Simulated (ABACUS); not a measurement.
## Energy of KMgF3 along an even scaling of the cell

System: KMgF3 (Pm-3m, 5 atoms in the cell).
Method: Kohn-Sham DFT of a periodic cell, PBE, PseudoDojo NC SR 0.4.1 PBE standard, no spin polarisation (ABACUS 3.10.1).

The 7 runs differ only in the geometry, by an even scaling of the cell at fixed fractional positions. The structure derives from an entry of the Crystallography Open Database.

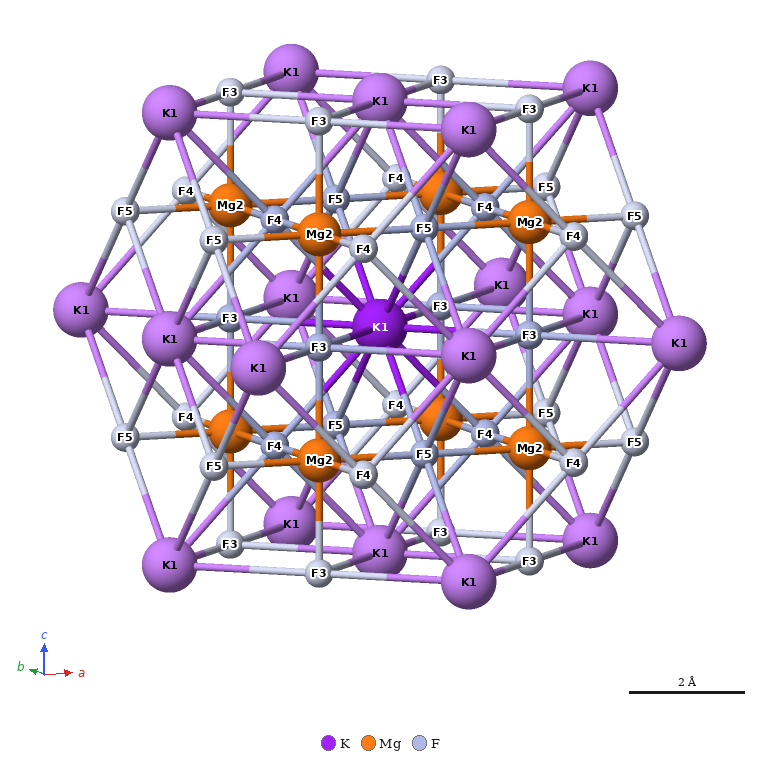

Figure 1. The structure of run 4 (ball-and-stick view of the cell of the calculation, seen slightly off an axis; neighbours outside the cell are drawn fainter; atoms are numbered from 1 in the order of the input).

**The input of run 4**
```
INPUT_PARAMETERS
suffix              KMgF3
calculation         scf
basis_type          pw
pseudo_dir          ./
symmetry            1
dft_functional      pbe
ecutwfc             84
pseudo_rcut         10
nspin               1
nbands              24
ks_solver           dav
smearing_method     fd
smearing_sigma      0.00367493
scf_thr             1e-08
scf_nmax            100
mixing_type         broyden
mixing_beta         0.7
cal_force           1
cal_stress          1
kpar                4
```

**File STRU of run 4**
```
ATOMIC_SPECIES
K 39.0983 K.upf
Mg 24.3050 Mg.upf
F 18.9984 F.upf

LATTICE_CONSTANT
1.8897261246

LATTICE_VECTORS
3.9859000000 0.0000000000 0.0000000000
0.0000000000 3.9859000000 0.0000000000
0.0000000000 0.0000000000 3.9859000000

ATOMIC_POSITIONS
Direct

K
0.0
1
0.5000000000 0.5000000000 0.5000000000 1 1 1

Mg
0.0
1
0.0000000000 0.0000000000 0.0000000000 1 1 1

F
0.0
3
0.0000000000 0.0000000000 0.5000000000 1 1 1
0.0000000000 0.5000000000 0.0000000000 1 1 1
0.5000000000 0.0000000000 0.0000000000 1 1 1
```

**File KPT of run 4**
```
K_POINTS
0
Gamma
7 7 7 0 0 0
```

Command:
```bash
OMP_NUM_THREADS=1 mpirun -np 4 abacus > log
```

Lattice vectors (Å) and fractional positions of run 4:
```
   3.985900    0.000000    0.000000
   0.000000    3.985900    0.000000
   0.000000    0.000000    3.985900
K   0.500000  0.500000  0.500000
Mg  0.000000  0.000000  0.000000
F   0.000000  0.000000  0.500000
F   0.000000  0.500000  0.000000
F   0.500000  0.000000  0.000000
```

Run 2 differs from it as follows:
```diff
-3.9859000000 0.0000000000 0.0000000000
-0.0000000000 3.9859000000 0.0000000000
-0.0000000000 0.0000000000 3.9859000000
+3.9320298828 0.0000000000 0.0000000000
+0.0000000000 3.9320298828 0.0000000000
+0.0000000000 0.0000000000 3.9320298828
```

**Results, with one run withheld**

| run | volume per atom (Å³) | free energy per atom, from the lowest run given (meV) | pressure (GPa) | gap on the mesh (eV) |
| --- | --- | --- | --- | --- |
| 1 | 11.905 | 36.67 | 9.36 | 7.88 |
| 2 | 12.159 | ? | ? | ? |
| 3 | 12.412 | 13.64 | 5.32 | 7.54 |
| 4 | 12.665 | 6.60 | 3.59 | 7.39 |
| 5 | 12.918 | 2.15 | 2.04 | 7.24 |
| 6 | 13.172 | 0.02 | 0.64 | 7.09 |
| 7 | 13.425 | 0.00 | −0.62 | 6.95 |

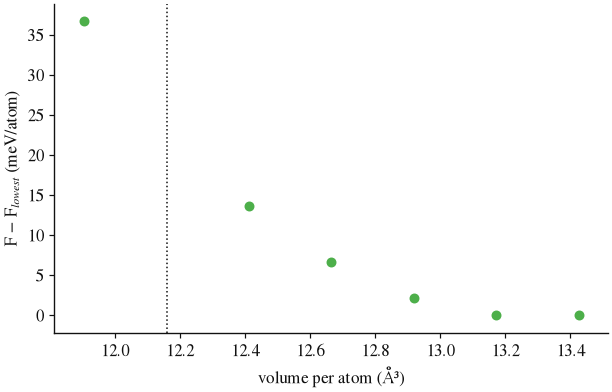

Figure 2. Free energy per atom of the runs given; the dotted line marks run 2.

Fit the runs given and predict run 2.

A cubic polynomial in V^(−2/3) (the Birch–Murnaghan form), fitted to the 6 runs given, misses them by under 0.01 meV per atom. With x = V^(−2/3) − 0.18339 Å⁻², it reads F = 5.1602 + 2064.3 x + 1.9838e+05 x² + 2.0493e+05 x³ (meV per atom). At run 2 it gives 23.54 meV per atom, and the run itself gives 23.56. The slope of the fit gives a pressure −dF/dV of 7.24 GPa there, and the run prints 7.23 GPa. The fit has its minimum at 13.300 Å³ per atom, where V d²F/dV² gives 66.3 GPa: the bulk modulus at this level, since symmetry fixes the shape and the positions. The gap on the mesh goes, without turning, from 7.88 eV in run 1 to 6.95 eV in run 7; run 2 has 7.71 eV. These are gaps of this functional on this mesh, which can miss the band edges; they aren't the measured gap.

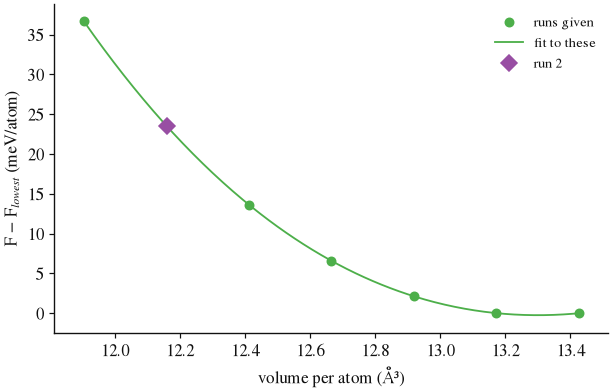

Figure 3. The fit and the withheld run.

**Some lines of the output (run 2)**
```
[...]
             electron number of element F = 7
       total electron number of element F = 21
 E_Fermi        0.6493644861         8.8350570898
 E_Fermi        0.5188068817         7.0587297523
 E_Fermi        0.4974082047         6.7675858156
 E_Fermi        0.5033825999         6.8488716326
 E_Fermi        0.4883548502         6.6444086092
 E_Fermi        0.4883334354         6.6441172453
 E_KS(sigma->0) -327.5184738685      -4456.1174448761
 E_Fermi        0.4884074806         6.6451246814
 final etot is -4456.1174449 eV
 EFERMI = 6.6451246814 eV
 TOTAL-PRESSURE: 72.298498 KBAR
 !FINAL_ETOT_IS -4456.1174448760757514 eV
```

Cost: 7 timed runs behind this (PBE equation of state; inputs of 5 atoms) needed 14 to 17 s of wall time each (median 15 s), on 4 MPI ranks of Intel Xeon Platinum 8259CL (Skylake/Cascade Lake). The hosts were shared, so the times are rough.
